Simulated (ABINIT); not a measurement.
# Geometry relaxation of SnSe (part 1 of 3)

System: SnSe (Fm-3m, 2 atoms in the cell).
Method: Kohn-Sham DFT of a periodic cell, LDA, PseudoDojo NC SR LDA v0.4.1 standard, no spin polarisation (ABINIT 10.8.3).

The structure derives from an entry of the Crystallography Open Database.

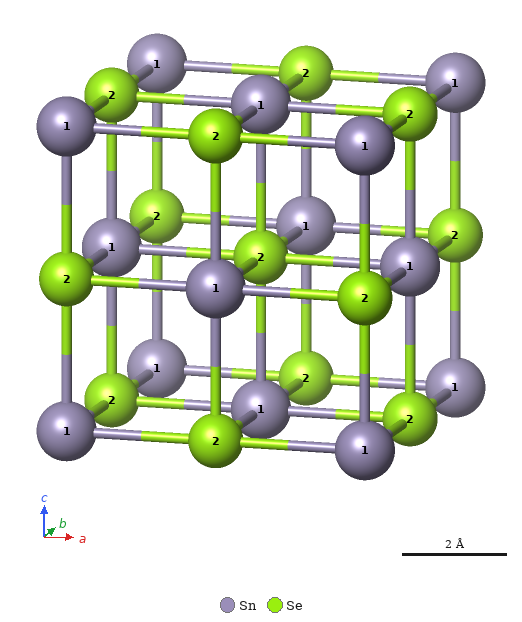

**Figure 1.** The starting structure (ball-and-stick view of the cell 4 times as large as that of the calculation, set on its symmetry axes, seen slightly off an axis; atoms are numbered from 1 in the order of the input). An atom can appear more than once, as a periodic image. Near neighbours in the periodic cell (some may lie outside the picture): Sn has 6 Se at 3.01 Å; Se has 6 Sn at 3.01 Å.

Input file:
```
pp_dirpath "./"
pseudos "Sn.upf, Se.upf"

acell 4.2567828227 4.2567828227 4.2567828227 Angstrom
rprim
     0.0000000000     0.7071067812     0.7071067812
     0.7071067812     0.0000000000     0.7071067812
     0.7071067812     0.7071067812     0.0000000000
ntypat 2
znucl 50 34
natom 2
typat 1 2
chkprim 0
chksymtnons 0
tolsym 1.0e-6
xred
            0.0            0.0            0.0
            1/2            1/2            1/2

ecut 1170.089609 eV
ecutsm 0.5

kptopt 1
ngkpt 6 6 6
nshiftk 1
shiftk 0.0 0.0 0.0

ixc 7

nband 19
occopt 3
tsmear 0.05 eV

nstep 80
tolvrs 1.0e-12

iomode 3
prteig 0
prtebands 0
prtwf 0
prtden 0

ionmov 2
optcell 2
ntime 50
tolmxf 2.0e-5
dilatmx 1.08
```

Run as:
```bash
mpirun --bind-to none -np 4 abinit run.abi > log 2>&1
```

What the program printed:
```
.Version 10.8.3 of ABINIT
 Symmetries : space group Fm -3 m (#225); Bravais cF (face-center cubic)
================================================================================
 Values of the parameters that define the memory need of the present run
     intxc =       0    ionmov =       2      iscf =       7    lmnmax =       6
     lnmax =       6     mgfft =      54  mpssoang =       3    mqgrid =    3001
     natom =       2  nloc_mem =       1    nspden =       1   nspinor =       1
    nsppol =       1      nsym =      48    n1xccc =    2501    ntypat =       2
    occopt =       3   xclevel =       1
       mpw =        6253          nfft =      157464          nkpt =          16
================================================================================
================================================================================

--------------------------------------------------------------------------------
------------- Echo of variables that govern the present computation ------------
--------------------------------------------------------------------------------
 -outvars: echo values of preprocessed input variables --------
            acell      8.0441537124E+00  8.0441537124E+00  8.0441537124E+00 Bohr
              amu      1.18710000E+02  7.89600000E+01
          chkprim           0
      chksymtnons           0
          dilatmx      1.08000000E+00
             ecut      4.30000000E+01 Hartree
           ecutsm      5.00000000E-01 Hartree
           ionmov           2
              ixc           7
         kptrlatt        6    0    0      0    6    0      0    0    6
          kptrlen      4.82649223E+01
            natom           2
            nband          19
            ngfft          54      54      54
             nkpt          16
            nstep          80
             nsym          48
            ntime          50
           ntypat           2
           occopt           3
          optcell           2
           prtden           0
        prtebands           0
           prteig           0
            prtwf           0
            rprim      0.0000000000E+00  7.0710678120E-01  7.0710678120E-01
                       7.0710678120E-01  0.0000000000E+00  7.0710678120E-01
                       7.0710678120E-01  7.0710678120E-01  0.0000000000E+00
          spgroup         225
           tolmxf      2.00000000E-05
           tolsym      1.00000000E-06
           tolvrs      1.00000000E-12
           tsmear      1.83746611E-03 Hartree
            typat      1  2
           xangst      0.0000000000E+00  0.0000000000E+00  0.0000000000E+00
                       3.0100000000E+00  3.0100000000E+00  3.0100000000E+00
            xcart      0.0000000000E+00  0.0000000000E+00  0.0000000000E+00
                       5.6880756390E+00  5.6880756390E+00  5.6880756390E+00
             xred      0.0000000000E+00  0.0000000000E+00  0.0000000000E+00
                       5.0000000000E-01  5.0000000000E-01  5.0000000000E-01
            znucl       50.00000   34.00000

================================================================================

 chkinp: Checking input parameters for consistency.

================================================================================
== DATASET  1 ==================================================================

--- !DatasetInfo
iteration_state: {dtset: 1, }
dimensions: {natom: 2, nkpt: 16, mband: 19, nsppol: 1, nspinor: 1, nspden: 1, mpw: 6253, }
cutoff_energies: {ecut:  43.0, pawecutdg:  -1.0, }
electrons: {nelect:   3.00000000E+01, charge:   0.00000000E+00, occopt:   3.00000000E+00, tsmear:   1.83746611E-03, }
meta: {optdriver: 0, ionmov: 2, optcell: 2, iscf: 7, paral_kgb: 0, }
...

 Exchange-correlation functional for the present dataset will be:
  LDA: Perdew-Wang 92 LSD fit to Ceperley-Alder data - ixc=7
  J.P.Perdew and Y.Wang, PRB 45, 13244 (1992)

 Real(R)+Recip(G) space primitive vectors, cartesian coordinates (Bohr,Bohr^-1):
 R(1)=  0.0000000  5.6880756  5.6880756  G(1)= -0.0879032  0.0879032  0.0879032
 R(2)=  5.6880756  0.0000000  5.6880756  G(2)=  0.0879032 -0.0879032  0.0879032
 R(3)=  5.6880756  5.6880756  0.0000000  G(3)=  0.0879032  0.0879032 -0.0879032
 Unit cell volume ucvol=  3.6806632E+02 bohr^3
 Angles (23,13,12)=  6.00000000E+01  6.00000000E+01  6.00000000E+01 degrees

 getcut: wavevector=  0.0000  0.0000  0.0000  ngfft=  54  54  54
         ecut(hartree)=     50.155   => boxcut(ratio)=   2.10639

--- Pseudopotential description ------------------------------------------------
- pspini: atom type   1  psp file is ./Sn.upf
  50.00000  14.00000  180309                  znucl, zion, pspdat
12 -1012 2 -1 1608                            pspcod,pspxc,lmax,lloc,mmax
     nproj     2     2     2

- pspini: atom type   2  psp file is ./Se.upf
  34.00000  16.00000  180309                  znucl, zion, pspdat
12 -1012 2 -1 1198                            pspcod,pspxc,lmax,lloc,mmax
     nproj     2     2     2

   1.82573548E+03                                ecore*ucvol(ha*bohr**3)
--------------------------------------------------------------------------------

================================================================================

=== [ionmov= 2] Broyden-Fletcher-Goldfarb-Shanno method (forces)
================================================================================

--- Iteration: ( 1/50) Internal Cycle: (1/1)
--------------------------------------------------------------------------------

---SELF-CONSISTENT-FIELD CONVERGENCE--------------------------------------------

--- !BeginCycle
iteration_state: {dtset: 1, itime: 1, icycle: 1, }
solver: {iscf: 7, nstep: 80, nline: 4, wfoptalg: 0, }
tolerances: {tolvrs: 1.00E-12, }
...

     iter   Etot(hartree)      deltaE(h)  residm     vres2
 ETOT  1  -198.97545258054    -1.990E+02 9.864E-01 1.164E+02
 ETOT  2  -199.78937092830    -8.139E-01 4.045E-02 2.090E+01
 ETOT  3  -199.79166199260    -2.291E-03 1.888E-03 5.359E-01
 ETOT  4  -199.79170339907    -4.141E-05 1.141E-03 6.730E-02
 ETOT  5  -199.79171066985    -7.271E-06 7.395E-04 9.443E-03
 ETOT  6  -199.79171141997    -7.501E-07 4.762E-04 3.363E-04
 ETOT  7  -199.79171145055    -3.057E-08 2.547E-04 3.175E-05
 ETOT  8  -199.79171145350    -2.954E-09 1.476E-04 8.542E-07
 ETOT  9  -199.79171145360    -9.740E-11 9.242E-05 5.729E-10
 ETOT 10  -199.79171145358     2.211E-11 4.183E-05 1.304E-12
 ETOT 11  -199.79171145359    -1.282E-11 5.497E-05 2.822E-14

 At SCF step   11       vres2   =  2.82E-14 < tolvrs=  1.00E-12 =>converged.

 Cartesian components of stress tensor (hartree/bohr^3)
  sigma(1 1)=  1.24765226E-04  sigma(3 2)=  0.00000000E+00
  sigma(2 2)=  1.24765226E-04  sigma(3 1)=  0.00000000E+00
  sigma(3 3)=  1.24765226E-04  sigma(2 1)=  0.00000000E+00

--- !ResultsGS
iteration_state: {dtset: 1, itime: 1, icycle: 1, }
comment   : Summary of ground state results
lattice_vectors:
- [  0.0000000,   5.6880756,   5.6880756, ]
- [  5.6880756,   0.0000000,   5.6880756, ]
- [  5.6880756,   5.6880756,   0.0000000, ]
lattice_lengths: [   8.04415,    8.04415,    8.04415, ]
lattice_angles: [ 60.000,  60.000,  60.000, ] # degrees, (23, 13, 12)
lattice_volume:   3.6806632E+02
convergence: {deltae: -1.282E-11, res2:  2.822E-14, residm:  5.497E-05, diffor: null, }
etotal    :  -1.99791711E+02
entropy   :   0.00000000E+00
fermie    :   1.77726569E-01
cartesian_stress_tensor: # hartree/bohr^3
- [  1.24765226E-04,   0.00000000E+00,   0.00000000E+00, ]
- [  0.00000000E+00,   1.24765226E-04,   0.00000000E+00, ]
- [  0.00000000E+00,   0.00000000E+00,   1.24765226E-04, ]
pressure_GPa:  -3.6707E+00
xred      :
- [  0.0000E+00,   0.0000E+00,   0.0000E+00, Sn]
- [  5.0000E-01,   5.0000E-01,   5.0000E-01, Se]
cartesian_forces: # hartree/bohr
- [ -0.00000000E+00,  -0.00000000E+00,  -0.00000000E+00, ]
- [ -0.00000000E+00,  -0.00000000E+00,  -0.00000000E+00, ]
force_length_stats: {min:   0.00000000E+00, max:   0.00000000E+00, mean:   0.00000000E+00, }
...

 Integrated electronic density in atomic spheres:
 ------------------------------------------------
 Atom  Sphere_radius  Integrated_density
    1        2.00000         10.53611356
    2        2.00000         13.21009104

---OUTPUT-----------------------------------------------------------------------

 Cartesian coordinates (xcart) [bohr]
  0.00000000000000E+00  0.00000000000000E+00  0.00000000000000E+00
  5.68807563903316E+00  5.68807563903316E+00  5.68807563903316E+00
 Reduced coordinates (xred)
  0.00000000000000E+00  0.00000000000000E+00  0.00000000000000E+00
  5.00000000000000E-01  5.00000000000000E-01  5.00000000000000E-01
 Cartesian forces (fcart) [Ha/bohr]; max,rms= 0.00000E+00 0.00000E+00 (free atoms)
 -0.00000000000000E+00 -0.00000000000000E+00 -0.00000000000000E+00
 -0.00000000000000E+00 -0.00000000000000E+00 -0.00000000000000E+00
 Gradient of E wrt nuclear positions in reduced coordinates (gred)
  0.00000000000000E+00  0.00000000000000E+00  0.00000000000000E+00
  0.00000000000000E+00  0.00000000000000E+00  0.00000000000000E+00
 Scale of Primitive Cell (acell) [bohr]
  8.04415371237167E+00  8.04415371237167E+00  8.04415371237167E+00
 Real space primitive translations (rprimd) [bohr]
  0.00000000000000E+00  5.68807563903316E+00  5.68807563903316E+00
  5.68807563903316E+00  0.00000000000000E+00  5.68807563903316E+00
  5.68807563903316E+00  5.68807563903316E+00  0.00000000000000E+00
 Unitary Cell Volume (ucvol) [Bohr^3]=  3.68066324593214E+02
 Angles (23,13,12)= [degrees]
  6.00000000000000E+01  6.00000000000000E+01  6.00000000000000E+01
 Lengths [Bohr]
  8.04415371252470E+00  8.04415371252470E+00  8.04415371252470E+00
 Stress tensor in cartesian coordinates (strten) [Ha/bohr^3]
  1.24765225606116E-04  0.00000000000000E+00  0.00000000000000E+00
  0.00000000000000E+00  1.24765225606114E-04  0.00000000000000E+00
  0.00000000000000E+00  0.00000000000000E+00  1.24765225606114E-04
 Total energy (etotal) [Ha]= -1.99791711453588E+02

--- Iteration: ( 2/50) Internal Cycle: (1/1)
--------------------------------------------------------------------------------

---SELF-CONSISTENT-FIELD CONVERGENCE--------------------------------------------

--- !BeginCycle
iteration_state: {dtset: 1, itime: 2, icycle: 1, }
solver: {iscf: 7, nstep: 80, nline: 4, wfoptalg: 0, }
tolerances: {tolvrs: 1.00E-12, }
...

     iter   Etot(hartree)      deltaE(h)  residm     vres2
 ETOT  1  -199.78567338219    -1.998E+02 1.880E-04 8.777E+01
 ETOT  2  -199.79063427893    -4.961E-03 6.830E-05 2.332E+01
 ETOT  3  -199.79217939388    -1.545E-03 3.485E-05 2.436E-01
 ETOT  4  -199.79218930068    -9.907E-06 1.142E-05 1.033E-02
 ETOT  5  -199.79218973110    -4.304E-07 1.544E-06 5.568E-04
 ETOT  6  -199.79218977660    -4.550E-08 4.152E-06 2.437E-06
 ETOT  7  -199.79218977669    -9.220E-11 6.487E-07 1.909E-08
 ETOT  8  -199.79218977670    -1.705E-12 2.223E-06 1.962E-10
 ETOT  9  -199.79218977668     1.427E-11 3.225E-07 5.963E-12
 ETOT 10  -199.79218977669    -9.322E-12 1.168E-06 2.587E-14

 At SCF step   10       vres2   =  2.59E-14 < tolvrs=  1.00E-12 =>converged.

 Cartesian components of stress tensor (hartree/bohr^3)
  sigma(1 1)=  1.07356457E-04  sigma(3 2)=  0.00000000E+00
  sigma(2 2)=  1.07356457E-04  sigma(3 1)=  0.00000000E+00
  sigma(3 3)=  1.07356457E-04  sigma(2 1)=  0.00000000E+00

--- !ResultsGS
iteration_state: {dtset: 1, itime: 2, icycle: 1, }
comment   : Summary of ground state results
lattice_vectors:
- [  0.0000000,   5.6667854,   5.6667854, ]
- [  5.6667854,   0.0000000,   5.6667854, ]
- [  5.6667854,   5.6667854,   0.0000000, ]
lattice_lengths: [   8.01404,    8.01404,    8.01404, ]
lattice_angles: [ 60.000,  60.000,  60.000, ] # degrees, (23, 13, 12)
lattice_volume:   3.6394881E+02
convergence: {deltae: -9.322E-12, res2:  2.587E-14, residm:  1.168E-06, diffor: null, }
etotal    :  -1.99792190E+02
entropy   :   0.00000000E+00
fermie    :   1.82662800E-01
cartesian_stress_tensor: # hartree/bohr^3
- [  1.07356457E-04,   0.00000000E+00,   0.00000000E+00, ]
- [  0.00000000E+00,   1.07356457E-04,   0.00000000E+00, ]
- [  0.00000000E+00,   0.00000000E+00,   1.07356457E-04, ]
pressure_GPa:  -3.1585E+00
xred      :
- [  0.0000E+00,   0.0000E+00,   0.0000E+00, Sn]
- [  5.0000E-01,   5.0000E-01,   5.0000E-01, Se]
cartesian_forces: # hartree/bohr
- [ -0.00000000E+00,  -0.00000000E+00,  -0.00000000E+00, ]
- [ -0.00000000E+00,  -0.00000000E+00,  -0.00000000E+00, ]
force_length_stats: {min:   0.00000000E+00, max:   0.00000000E+00, mean:   0.00000000E+00, }
...

 Integrated electronic density in atomic spheres:
 ------------------------------------------------
 Atom  Sphere_radius  Integrated_density
    1        2.00000         10.54554531
    2        2.00000         13.22167488

---OUTPUT-----------------------------------------------------------------------

 Cartesian coordinates (xcart) [bohr]
  0.00000000000000E+00  0.00000000000000E+00  0.00000000000000E+00
  5.66678541782210E+00  5.66678541782210E+00  5.66678541782210E+00
 Reduced coordinates (xred)
  0.00000000000000E+00  0.00000000000000E+00  0.00000000000000E+00
  5.00000000000000E-01  5.00000000000000E-01  5.00000000000000E-01
 Cartesian forces (fcart) [Ha/bohr]; max,rms= 0.00000E+00 0.00000E+00 (free atoms)
 -0.00000000000000E+00 -0.00000000000000E+00 -0.00000000000000E+00
 -0.00000000000000E+00 -0.00000000000000E+00 -0.00000000000000E+00
 Gradient of E wrt nuclear positions in reduced coordinates (gred)
  0.00000000000000E+00  0.00000000000000E+00  0.00000000000000E+00
  0.00000000000000E+00  0.00000000000000E+00  0.00000000000000E+00
 Scale of Primitive Cell (acell) [bohr]
  8.01404479294210E+00  8.01404479294210E+00  8.01404479294210E+00
 Real space primitive translations (rprimd) [bohr]
  0.00000000000000E+00  5.66678541782210E+00  5.66678541782210E+00
  5.66678541782210E+00  0.00000000000000E+00  5.66678541782210E+00
  5.66678541782210E+00  5.66678541782210E+00  0.00000000000000E+00
 Unitary Cell Volume (ucvol) [Bohr^3]=  3.63948805794672E+02
 Angles (23,13,12)= [degrees]
  6.00000000000000E+01  6.00000000000000E+01  6.00000000000000E+01
 Lengths [Bohr]
  8.01404479294210E+00  8.01404479294210E+00  8.01404479294210E+00
 Stress tensor in cartesian coordinates (strten) [Ha/bohr^3]
  1.07356456731907E-04  0.00000000000000E+00  0.00000000000000E+00
  0.00000000000000E+00  1.07356456731907E-04  0.00000000000000E+00
  0.00000000000000E+00  0.00000000000000E+00  1.07356456731907E-04
 Total energy (etotal) [Ha]= -1.99792189776690E+02

 Difference of energy with previous step (new-old):
           Absolute (Ha)=-4.78323E-04
           Relative     =-2.39411E-06

--- Iteration: ( 3/50) Internal Cycle: (1/1)
--------------------------------------------------------------------------------

---SELF-CONSISTENT-FIELD CONVERGENCE--------------------------------------------

--- !BeginCycle
iteration_state: {dtset: 1, itime: 3, icycle: 1, }
solver: {iscf: 7, nstep: 80, nline: 4, wfoptalg: 0, }
tolerances: {tolvrs: 1.00E-12, }
...

     iter   Etot(hartree)      deltaE(h)  residm     vres2
 ETOT  1  -199.60627889440    -1.996E+02 9.730E-04 2.629E+03
 ETOT  2  -199.75395948118    -1.477E-01 1.546E-05 6.163E+02
 ETOT  3  -199.79300834934    -3.905E-02 1.043E-03 7.180E+00
 ETOT  4  -199.79334105093    -3.327E-04 1.219E-05 2.606E-01
 ETOT  5  -199.79335102562    -9.975E-06 7.647E-07 1.488E-02
 ETOT  6  -199.79335225627    -1.231E-06 1.077E-07 1.277E-04
 ETOT  7  -199.79335226248    -6.212E-09 5.538E-08 1.007E-06
 ETOT  8  -199.79335226255    -7.066E-11 7.866E-08 6.105E-09
 ETOT  9  -199.79335226255     4.093E-12 3.434E-08 7.435E-11
 ETOT 10  -199.79335226256    -1.017E-11 4.941E-08 9.509E-13

 At SCF step   10       vres2   =  9.51E-13 < tolvrs=  1.00E-12 =>converged.

 Cartesian components of stress tensor (hartree/bohr^3)
  sigma(1 1)= -1.30606184E-05  sigma(3 2)=  0.00000000E+00
  sigma(2 2)= -1.30606184E-05  sigma(3 1)=  0.00000000E+00
  sigma(3 3)= -1.30606184E-05  sigma(2 1)=  0.00000000E+00
```

Timing: the LDA cell relaxation behind this (2 atoms in its input) took 75 s on 4 MPI ranks of Arm Neoverse V2. The host was shared with other jobs.
